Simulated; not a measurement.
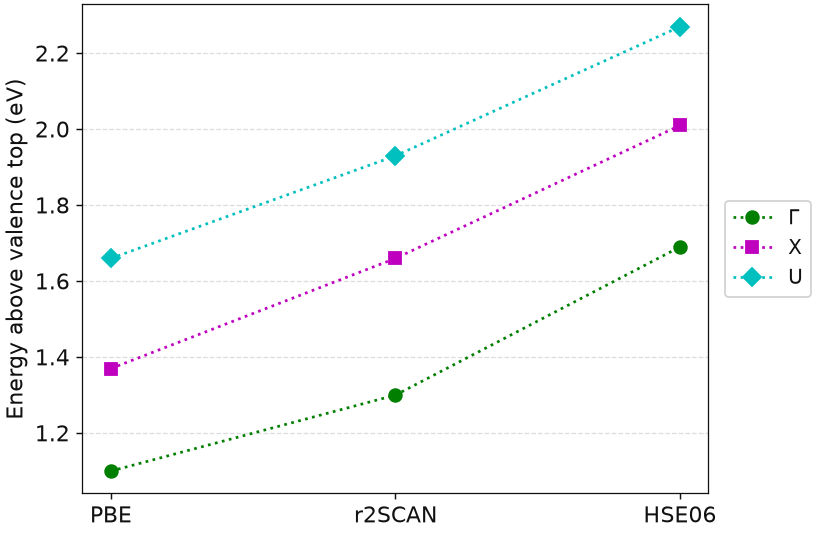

Lowest conduction level at each named k point, counted from the valence-band top at Γ, by several methods on one cell of GeS, space group Pnma, 8 atoms in the cell, relaxed with r2SCAN+rVV10; a = 10.61 Å, b = 3.61 Å, c = 4.42 Å, α = 90.00°, β = 90.00°, γ = 90.00°. All runs are without spin-orbit coupling and carry no moments. In reduced coordinates of the cell that was run, X is (0, 0.5, 0) and U is (0.5, 0.5, 0).

| method | program | Γ (eV) | X (eV) | U (eV) |
| --- | --- | --- | --- | --- |
| PBE | unnamed code | 1.10 | 1.37 | 1.66 |
| r2SCAN | unnamed code | 1.30 | 1.66 | 1.93 |
| HSE06 | unnamed code | 1.69 | 2.01 | 2.27 |

Question: One method is left out: PBE0. Predict its row. It was run as: PBE0, built-in PAW set, 2×4×4 k mesh, 420 eV cutoff, fixed occupations.

Answer: PBE0 keeps the long-range exact exchange that HSE06 screens off, so it lies above HSE06, here by 0.67 eV at Γ. PBE0 gives 2.36 eV at Γ, 2.68 eV at X and 2.95 eV at U, which is +1.26 eV from PBE at Γ.

Question: Does PBE0 shift these levels rigidly from PBE?

Answer: The shifts are +1.26 eV at Γ, +1.31 eV at X and +1.29 eV at U, and at points that aren't plotted +1.31 eV (Y), +1.44 eV (S), +1.34 eV (Z), +1.31 eV (T) and +1.38 eV (R): over the named points that both runs hold, a spread of 0.18 eV on a mean of 1.33 eV, so one shift describes them well.

Question: How do the methods rank at Γ?

Answer: From low to high: PBE 1.10, r2SCAN 1.30, HSE06 1.69, PBE0 2.36 eV.

Settings. PBE: built-in PAW set, 4×8×6 k mesh, 420 eV cutoff, Fermi-Dirac smearing of 0.02 eV. r2SCAN: built-in PAW set, 4×8×6 k mesh, 500 eV cutoff, fixed occupations. HSE06: built-in PAW set, 2×4×4 k mesh, 420 eV cutoff, fixed occupations.

These are four of the 7 methods that were run on this cell. Spin-orbit coupling is left out, which matters for Ge. The usual form of GeS is layered orthorhombic. r2SCAN, HSE06 and PBE0: the PAW data sets were made with another functional. LDA, GGA and most meta-GGA functionals understate gaps. HSE06 and PBE0: the k mesh is coarse, so the values aren't converged, least of all with exact exchange. In reduced coordinates of the cell that was run, Y is (0, 0, 0.5), S is (0, 0.5, 0.5), Z is (0.5, 0, 0), T is (0.5, 0, 0.5) and R is (0.5, 0.5, 0.5).

Wall-clock times with 8 atoms in the input: PBE band structure, 14 s; r2SCAN single point, 19 s; HSE06 single point, 2 min; PBE0 single point, 2 min. They ran on 4 threads of Arm Neoverse V2. Launch command: `dft run input.yaml --threads 4 --pin off --max-ram 7372MiB --backend cpu --events-out ev --progress --plain --runs-dir out`. The times give a sense of scale, and aren't a controlled comparison. The hosts were shared, and the program was a development build.
